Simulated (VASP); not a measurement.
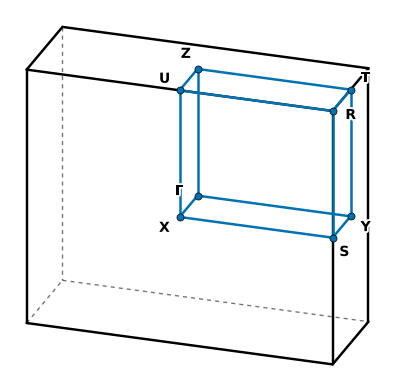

For GeSe, the end point of a relaxation with VASP 6.6.1, VASP Kohn-Sham DFT of a periodic cell, PBE, VASP PAW PBE potentials, minimal: the figure shows the first Brillouin zone with its special points and a band path. Geometry calculated from the standardised cell; symmetry tolerance 0.002 Å.

Labels and path follow the convention of Hinuma et al. (2017), as computed by seekpath.

Which Bravais lattice has this zone?

Answer. A primitive orthorhombic lattice (oP; extended symbol oP1). The zone is a parallelepiped in its combinatorial type: 6 faces (6 with 4 edges), 12 edges, 8 vertices.

In which order does the conventional band path visit the special points?

Answer. Γ–X–S–Y–Γ–Z–U–R–T–Z | X–U | Y–T | S–R

The PBE cell relaxation behind this (8 atoms in its input) needed 12 min of wall time on one MPI rank of Intel Xeon Platinum 8488C (Sapphire Rapids). Launch command: `mpirun -np 1 vasp_std > vasp.out`. The host was shared with other jobs, which can slow a run.
